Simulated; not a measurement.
Run report: CuO2, single-point calculation (part 3 of 3)

Continued. System: CuO2 (Cmcm, 6 atoms in the cell). Method: DFT r2SCAN+U, scalar-relativistic, plane waves, PAW, Ueff = 4 eV on Cu d, spin-polarised; cutoff 500 eV, 14×14×8 k-mesh, Gaussian smearing of 0.1 eV, collinear spins. The structure derives from a Materials Project entry. It belongs to a series of runs on one base structure; here: small parallel starting moments.

Geometry of the input (Å; fractional positions):
```
1.4126  -5.2107  0.0000
1.4126  5.2107  0.0000
0.0000  0.0000  4.3434
Cu 0.8327  0.1673  0.2500
Cu 0.1673  0.8327  0.7500
O  0.4485  0.5515  0.2500
O  0.5515  0.4485  0.7500
O  0.2110  0.7890  0.2500
O  0.7890  0.2110  0.7500
```

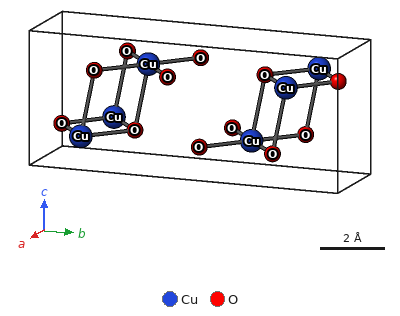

Fig. 1: The structure as given in the input (ball-and-stick view of the cell 2 times as large as that of the calculation, set on its symmetry axes, seen slightly off an axis). An atom can appear more than once, as a periodic image.

```
this state was not tested for a lower state beside it, because the mixer in use, unlike msr1, does not test its closes by its own steps (another_mixer; see scf.mixing.algorithm and scf.lower_state_search)
SCF converged after 45 iterations
Magnetization: 2.0000 μB (32.0000 up, 30.0000 down)
Absolute magnetization: 2.5671 μB (∫|ρ↑−ρ↓|, with the PAW one-centre terms)
Spin contamination: 0.1257 ħ² per cell (⟨S²⟩ above its minimum at these occupations)
Per-site moments (μB) at R_I (Å): [(0.0009475302963415812, 0.7663001259711121), (0.0009475302963416207, 0.7663001259711121), (0.5805504025875143, 0.7663001259711121), (0.5805504025875142, 0.7663001259711121), (0.3607227983264969, 0.7831532600912476), (0.36072279832649706, 0.7831532600912476)]
Free energy (F): -15524.445606 eV
Harris-Foulkes:  -15524.445606 eV  (|F-HF|=6.09e-8)
Internal energy: -15524.438342 eV  (E = F + TS)
E sigma→0 (E₀):  -15524.441974 eV
Entropy (-TS):   -0.007265 eV (-1.211 meV/atom)
Fermi energy:    6.868989 eV
--- Per-component energies (eV) ---
  E_band       = -1207.490677
  E_kinetic    = 1279.096391
  E_local      = -12267.394161  (includes V_loc(G=0)·N_el)
  E_nonlocal   = 960.767862
  E_hartree    = 5275.243702
  E_xc         = -455.033616
  E_vxc        = -663.321763  (∫ρ·V_xc dr)
  E_hubbard    = 2.405018  (on-site DFT+U / exact-exchange correction)
  E_vhub       = -31.777908  (the Hubbard potential's part of the band-sum identity)
  E_paw        = -3968.845479  (= ΣΔE_a)
  E_vpaw       = -1080.100123  (= ΣTr[D̂ρ^β])
  E_aug_tail   = 0.004143  (compensation charges beyond the density's cutoff)
  E_vtau       = 44.753026  (kinetic-family band-sum trace: ∫τ·v_τ [+ j·A + Jᵃ·Aᵃ] dr)
  E_ewald      = -6349.952223
  E_core_change = -0.729980  (= ΣΔE_core)
  E_smearing   = -0.007265  (= −TS)
  E_closure    = 0.000000  (closes the sum)
  Σ components = -15524.445606   (vs F -15524.445606, Δ=0.00e0)
--- Forces (eV/Å), atoms counted from 1 ---
  atom   1  Cu     0.00000000     0.12685383     0.00000000
  atom   2  Cu     0.00000000    -0.12685383    -0.00000000
  atom   3  O      0.00000000     0.08013860     0.00000000
  atom   4  O      0.00000000    -0.08013860     0.00000000
  atom   5  O      0.00000000    -0.61097108    -0.00000000
  atom   6  O      0.00000000     0.61097108     0.00000000
  max |Σ_I F_I| component: 0.00e0 eV/Å
--- Stress (GPa, compression-positive) ---
       -8.368453       0.000000      -0.000000
        0.000000      -5.720762      -0.000000
       -0.000000      -0.000000      -0.443775
  P = ⅓ Tr σ = -4.8443 GPa (-48.443 kbar)
--- Band table (eV; the first three rows and the last of 570) ---
  k-point 0 ↑: bands = ["-109.8396", "-109.8396", "-65.8631", "-65.8618", "-65.7829", "-65.7805", "-65.2324", "-65.2285", "-13.6482", "-12.3865", "-12.2251", "-11.5446", "-0.3097", "-0.2107", "0.2562", "1.3943", "1.4887", "1.5375", "2.1043", "2.1811", "2.3715", "2.5762", "3.0246", "3.7098", "4.3323", "4.7631", "4.7979", "4.9252", "4.9529", "5.3883", "5.5980", "5.7966", "8.1732", "8.4178", "13.5266", "18.1640", "18.6876", "19.3019"]
  k-point 1 ↑: bands = ["-109.8396", "-109.8396", "-65.8630", "-65.8618", "-65.7828", "-65.7806", "-65.2323", "-65.2286", "-13.6024", "-12.4378", "-12.1972", "-11.5674", "-0.3509", "-0.2275", "0.2922", "1.3904", "1.4782", "1.5909", "2.0448", "2.1389", "2.3794", "2.5681", "3.0825", "3.7265", "4.2028", "4.3661", "4.8895", "4.9385", "5.0982", "5.5039", "5.7850", "5.8136", "8.1837", "8.4089", "13.7269", "18.0636", "18.2726", "19.2822"]
  k-point 2 ↑: bands = ["-109.8397", "-109.8397", "-65.8629", "-65.8620", "-65.7826", "-65.7809", "-65.2318", "-65.2291", "-13.4712", "-12.5819", "-12.1182", "-11.6337", "-0.4146", "-0.2727", "0.3883", "1.3832", "1.4512", "1.7135", "1.7769", "2.0649", "2.4018", "2.5454", "3.2409", "3.7584", "3.7677", "4.4574", "4.8846", "4.8938", "5.1290", "5.4978", "5.8807", "6.2407", "8.2127", "8.3835", "14.2861", "17.6706", "17.8494", "18.8112"]
  k-point 284 ↓: bands = ["-109.8608", "-109.8608", "-66.0255", "-66.0255", "-65.9954", "-65.9954", "-64.8917", "-64.8917", "-11.9859", "-11.9859", "-10.8877", "-10.8877", "0.4246", "0.4246", "0.8754", "0.8754", "1.3777", "1.3777", "2.4986", "2.4986", "2.5609", "2.5609", "4.0046", "4.0046", "4.7646", "4.7646", "5.2095", "5.2095", "7.1060", "7.1060", "7.4534", "7.4534", "8.3976", "8.3976", "17.4667", "17.4667", "17.7538", "17.7538"]
Occupation matrices written to [file]
--- Löwdin populations: 6 sites ---
  site symbol       q [e]    m [muB]
     0     Cu     17.6482    -0.0523
     1     Cu     17.6482    -0.0523
     2      O      6.4944     0.6633
     3      O      6.4944     0.6633
     4      O      6.7078     0.4048
     5      O      6.7078     0.4048
  spilling = 0.004823 (of n_electrons = 62.000000)
```

**File populations.tsv**
```
# site	symbol	l	j	q_up	q_dn
# orbitals = lowdin
# n_electrons = 62.000000
# spilling = 0.004823
# projection_atom_Cu: [Ne] 3s2 3p6 3d10 4s1
# projection_atom_O: [He] 2s2 2p4
0	Cu	0_3S	-	0.998533	0.998508
0	Cu	0_4S	-	0.233052	0.256399
0	Cu	1_3P	-	2.999264	2.999131
0	Cu	2_3D	-	4.567092	4.596253
1	Cu	0_3S	-	0.998533	0.998508
1	Cu	0_4S	-	0.233052	0.256399
1	Cu	1_3P	-	2.999264	2.999131
1	Cu	2_3D	-	4.567092	4.596253
2	O	0_2S	-	0.953032	0.948013
2	O	1_2P	-	2.625848	1.967533
3	O	0_2S	-	0.953032	0.948013
3	O	1_2P	-	2.625848	1.967533
4	O	0_2S	-	0.946514	0.946173
4	O	1_2P	-	2.609822	2.205322
5	O	0_2S	-	0.946514	0.946173
5	O	1_2P	-	2.609822	2.205322
```

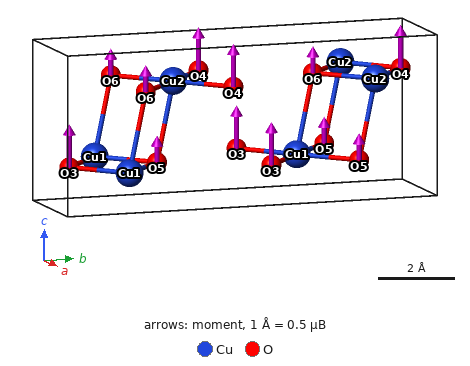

Fig. 2: Magnetic moments of the sites as pink arrows (ball-and-stick view of the cell 2 times as large as that of the calculation, set on its symmetry axes, seen slightly off an axis; atoms are numbered from 1 in the order of the input); small moments hardly show. The run is collinear, so the axis drawn is arbitrary. Site moments: O3, O4 (0.58 μB); O5, O6 (0.36 μB). They are counted near the atoms and needn't add up to the moment of the cell.

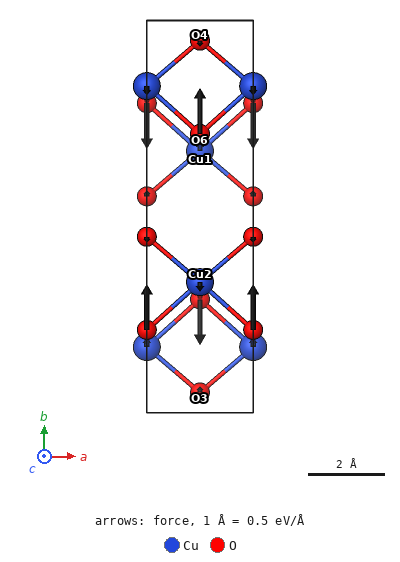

Fig. 3: Forces on the atoms as black arrows (ball-and-stick view of the cell 2 times as large as that of the calculation, set on its symmetry axes, along the c axis; atoms are numbered from 1 in the order of the input). The largest act on O5, O6 (0.61 eV/Å). The geometry is not a stationary point of this energy.

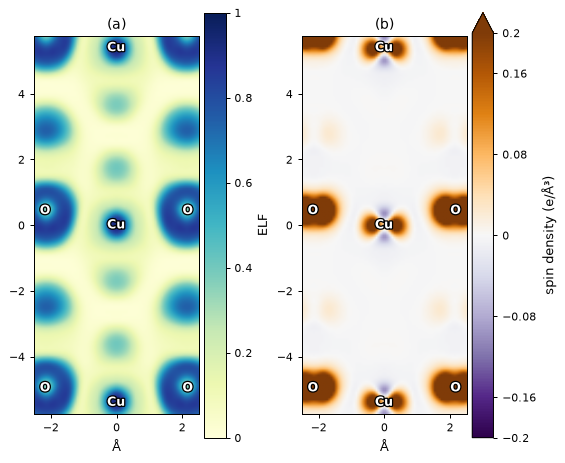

Fig. 4: (a) ELF; (b) spin density on the (110) plane of the conventional cell. The section cuts through Cu and O sites. The strong features right at Cu lie inside the PAW spheres (semicore, d or f shells) and say nothing about bonding. The cell of the calculation (6 atoms) carries 2.0 μB net. In a PAW calculation such maps are meaningful between the atoms, not at the nuclei.

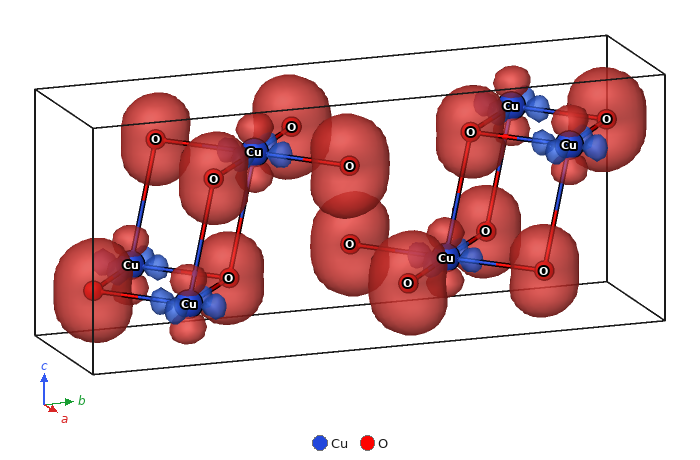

Fig. 5: Isosurfaces of the spin density (up minus down) at +0.08 (red) and −0.08 e/Å³ (blue), seen slightly off an axis. Sticks mark near contacts. The outline is the cell set on symmetry axes. The cell of the calculation (6 atoms) carries 2.0 μB net.

**Summary**

```json
{"quantity": "outcome", "value": "converged"}
{"quantity": "space group (tolerance 0.01 Å)", "value": "Cmcm (63)"}
{"quantity": "electrons treated", "value": "62"}
{"quantity": "free energy", "value": "−15524.4456 eV"}
{"quantity": "Fermi energy", "value": "6.869 eV"}
{"quantity": "gap on the k-point mesh", "value": "none (metallic)"}
{"quantity": "net moment of the cell", "value": "2.00 μB"}
{"quantity": "integrated absolute moment", "value": "2.57 μB"}
{"quantity": "pressure", "value": "−4.84 GPa"}
{"quantity": "largest force (length of the vector)", "value": "0.611 eV/Å"}
{"quantity": "wall time", "value": "4.9 min"}
{"quantity": "peak memory", "value": "2 GiB"}
```

**Remarks**

The electronic state found may not be the lowest one. The program warns: the hold on the spins was released; no lower state was ruled out.

Hardware: one thread of virtual AMD Turin (Zen 5). The host was shared with other jobs. The program was a development build.
